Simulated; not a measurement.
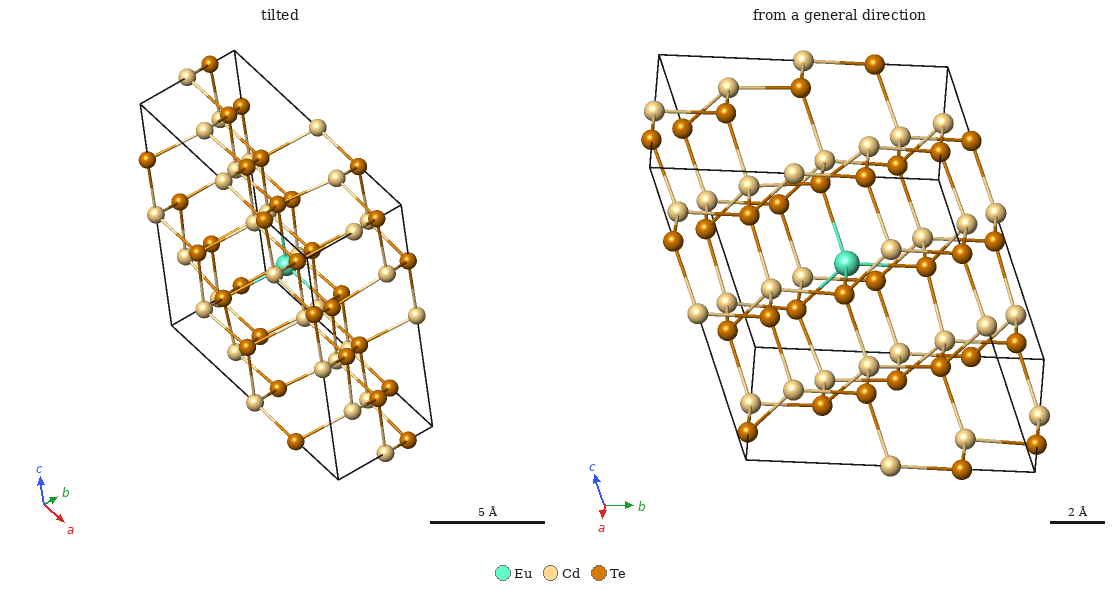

Ball-and-stick drawing of the structure, looking slightly off an axis and from a general direction. The parallelepiped is the supercell. The host is CdTe, in a cell of 32 sites, and the cell carries a charge of +1.

Q: How does this supercell depart from the perfect host?

A: Europium on a cadmium site (a substitutional impurity). It is bonded to four Te in a tetrahedral arrangement at about 3.2 Å.

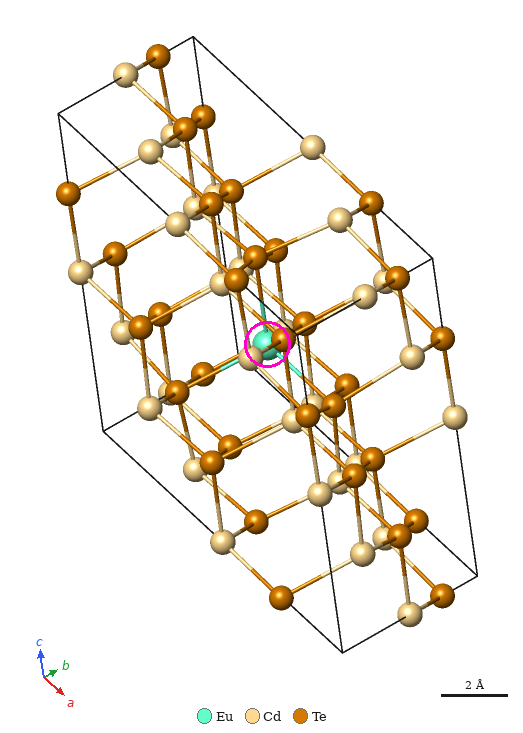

The same cell with a ring at the defect's site.

The atoms were relaxed in the host's cell with DFT PBE+U, scalar-relativistic, plane waves, PAW.

The PBE+U relaxation behind this (32 atoms in its input) took 1.9 min (wall time) on 8 threads of Arm Neoverse V2, with a peak memory of 7.1 GiB. The machine was shared, so the time is rough. The program was a development build.
